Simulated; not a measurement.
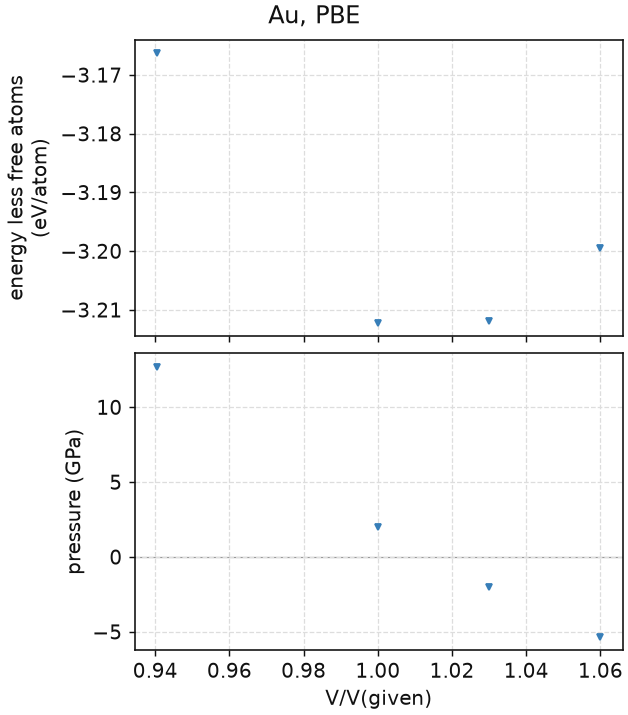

The picture above shows the energy less free atoms and pressure against V/V(given) for Au, space group P6_3/mmc (No. 194).

Cell as given: a = 2.900 Å, b = 2.900 Å, c = 4.880 Å, α = 90.00°, β = 90.00°, γ = 120.00°; 2 atoms.

Method: periodic Kohn-Sham DFT of a crystal at fixed atoms, scaled to the stated factor times the given cell; pressure positive in compression, energy less spherical unpolarised free atoms. Level: PBE, no spin-orbit coupling.

```
           setting              value
            method  all-electron LAPW
        relativity             scalar
            k mesh            14×14×8
       occupations        Fermi–Dirac
    smearing width            0.03 eV
basis error target     0.5 (meV/atom)
           nucleus           Gaussian
```

V(given) is 17.77 Å³/atom.

The point at V/V(given) 0.970 is left out of the plot. What does the calculation give there?

```csv
V/V(given),energy less free atoms (eV/atom),pressure (GPa)
0.970,-3.1978,6.8
```

Caveats: no spin-orbit coupling on heavy atoms; shape and atomic fractions are frozen while scaling, which makes layered, chain and framework solids too stiff.

Time and hardware: 5 timed runs behind this (inputs of 2 atoms) took 53 to 69 s of wall time each (median 54 s), on one thread of Arm Neoverse V2 (where recorded). Some hosts were shared, so the times are rough. The program was a development build.
